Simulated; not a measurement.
System: SiO₂, space group P3_121 (No. 152).

The given structure:
```
CELL_PARAMETERS angstrom
4.34600 -2.50905 0.00010
4.34600 2.50905 0.00010
0.00012 0.00000 5.50735
ATOMIC_POSITIONS crystal
Si 0.47612 0.00012 0.16667
Si 0.52368 0.47632 0.50000
Si 0.99988 0.52388 0.83333
O 0.25617 0.58566 0.70582
O 0.84177 0.41448 0.62752
O 0.58552 0.15823 0.37248
O 0.15799 0.25643 0.03921
O 0.41434 0.74383 0.29418
O 0.74357 0.84201 0.96079
```

Method: one atom of a crystal moved along a line, all else fixed, by plane-wave density functional theory with PAW datasets, free energies less that of the undisturbed cell, pressure positive in compression; scalar-relativistic. Level: PBE, no spin polarisation.

wave cutoff 420 eV; k mesh 6×6×4; occupations Gaussian; smearing width 0.05 eV; k shift (0, 0, 0) (mesh steps); start relaxed; moved atom 1; direction (0, 1, 0) (Cartesian unit vector).

What does the calculation give for the energy change, force along the direction (sum over moved atoms), pressure and gap on the k mesh against displacement? The displacement takes the values −0.20, −0.16, −0.12, −0.08, −0.04, 0.00, 0.08, 0.12, 0.16, 0.20 Å.

The energy rises on both sides of the starting structure, which is therefore the lowest of these points. The energy change is 0.77 eV/cell at displacement −0.20 Å and 1.00 eV/cell at 0.20 Å; the lowest computed point is at displacement 0.00 Å (0.00 eV/cell). The force along the direction (sum over moved atoms) falls from 7.3 eV/Å at displacement −0.20 Å to −10.9 eV/Å at 0.20 Å, and changes sign near 0.00 Å. The pressure goes from 1.982 GPa at displacement −0.20 Å to 2.555 GPa at 0.20 Å, not monotonically, with a low of 0.042 GPa at 0.00 Å.

```
displacement (Å)  energy change (eV/cell)  force along the direction (sum over moved atoms) (eV/Å)  pressure (GPa)  gap on the k mesh (eV)
           -0.20                     0.77                                                      7.3           1.982                   5.277
           -0.16                     0.50                                                      6.0           1.327                   5.410
           -0.12                     0.29                                                      4.6           0.794                   5.523
           -0.08                     0.13                                                      3.2           0.393                   5.611
           -0.04                     0.03                                                      1.6           0.137                   5.670
            0.00                     0.00                                                      0.0           0.042                   5.685
            0.08                     0.14                                                     -3.7           0.393                   5.608
            0.12                     0.34                                                     -5.9           0.875                   5.533
            0.16                     0.62                                                     -8.3           1.588                   5.442
            0.20                     1.00                                                    -10.9           2.555                   5.336
```

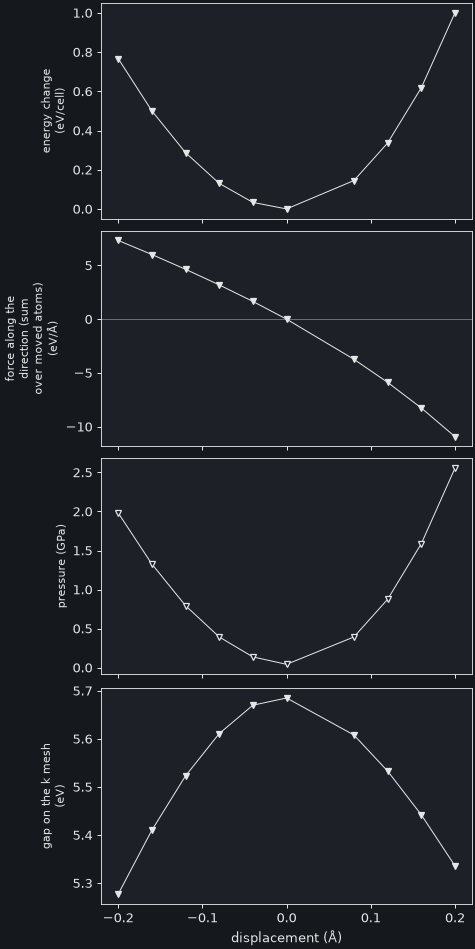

Run times: 10 of the runs behind this (PBE single point; inputs of 9 atoms) took 7.1 to 20 s of wall time each (median 12 s), on 2 threads of Arm Neoverse V2. Launch command: `dft run input.yaml --threads 2 --pin off --max-ram 5120MiB --backend cpu --events-out ev --progress --plain --runs-dir out`. The hosts were shared, and the program was a development build.
